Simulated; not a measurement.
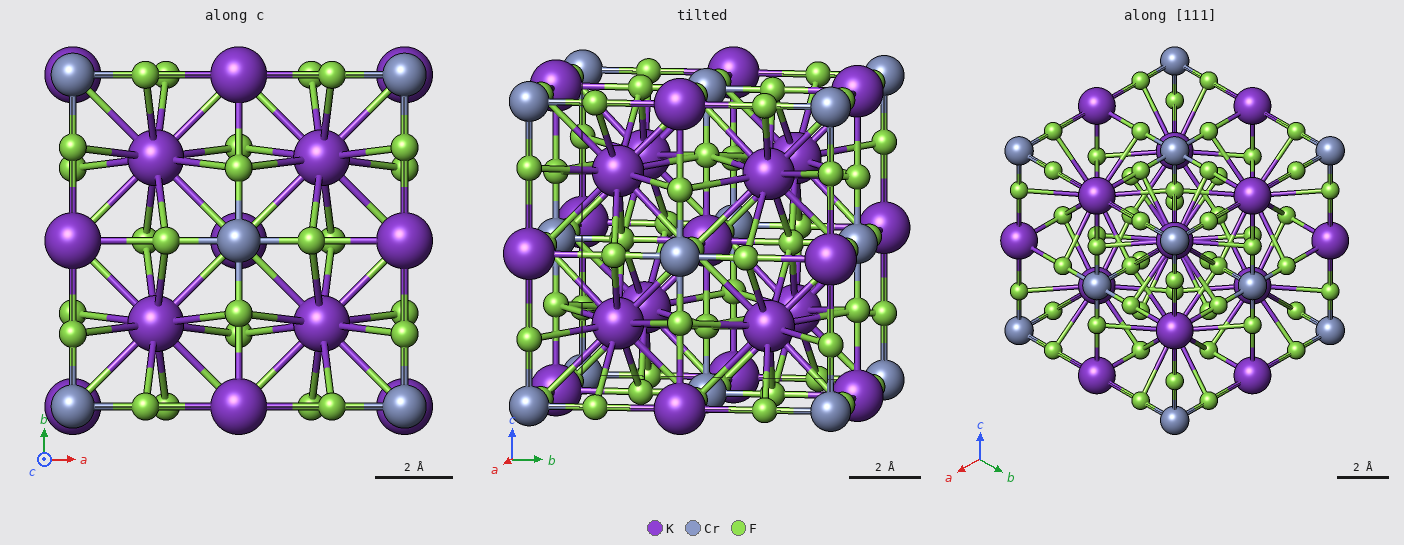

The image is a ball-and-stick drawing of a crystal, viewed along the c axis, slightly off an axis and along [111]. One conventional unit cell is framed, with atoms on its boundary repeated.

Bonding distances used: Cr–F up to 2.40 Å, F–K up to 3.38 Å (cut-off distances).

The composition is K$_{3}$CrF$_{6}$.

### How many neighbours does F have, and of what kind?

Five K and one Cr in a distorted octahedral arrangement (about 2.4 to 3.1 Å to K, 1.9 Å to Cr).

### What is the topology of the bonding, in broad terms?

With all bonds counted the structure is a three-dimensional framework. Leaving out the bonds to K, what remains is separate CrF6 groups.

The cell started as a structure listed in the Materials Project. Earlier steps of the study may have refined or changed the cell and positions. It was run through an electronic-structure code as a DFT input.

Run time: the PBE single point behind this (10 atoms in its input) took 27 s (wall time) on one thread of Intel Xeon at 2.5 GHz (Skylake/Cascade Lake), with a peak memory of 0.52 GiB. The host was shared, and the program was a development build.
